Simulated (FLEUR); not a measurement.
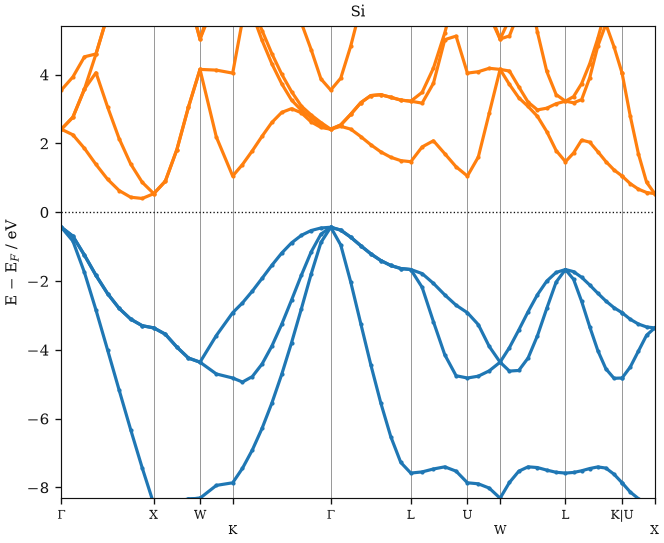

Band structure. Energies are counted from the Fermi level. The path has few k points, so lines between them are rough.

### Which Bravais lattice do the labels of the path belong to?

A face-centred cubic lattice: the path Γ–X–W–K–Γ–L–U–W–L–K|U–X runs through the special points of its Brillouin zone.

System: diamond-type Si, space group Fd-3m, 2 atoms in the primitive cell.

```xyz
2
Lattice="0.0000 2.7219 2.7219 2.7219 0.0000 2.7219 2.7219 2.7219 0.0000" Properties=species:S:1:pos:R:3 pbc="T T T"
Si    2.7219    2.7219    2.7219
Si    4.0828    4.0828    4.0828
```

FLEUR; SCAN, all-electron, no spin polarisation, no spin-orbit coupling, 8×8×8 k mesh.

### Metal, semiconductor or insulator, and what is the gap?

The material is gapped. The gap along this path is 0.84 eV and indirect, from the valence-band top at Γ to the conduction-band bottom between Γ and X; the smallest direct gap is 2.85 eV, at Γ.

### How much do the top valence band and the lowest conduction band disperse along the path?

The top valence band spans 3.9 eV and the lowest conduction band 3.8 eV.

The meta-GGA is that of a development version, with a GGA for the radial functions and cores and without core tails. LDA, GGA and most meta-GGA functionals understate gaps.

Time and hardware: the SCAN band structure behind this (2 atoms in its input) needed 1.7 min of wall time on one thread of Intel Xeon at 2.5 GHz (Skylake/Cascade Lake). Launch command: `inpgen -f crystal.txt -profile fastHighL; fleur_MPI; fleur_MPI (bands)`. The host was shared with other jobs, which can slow a run.
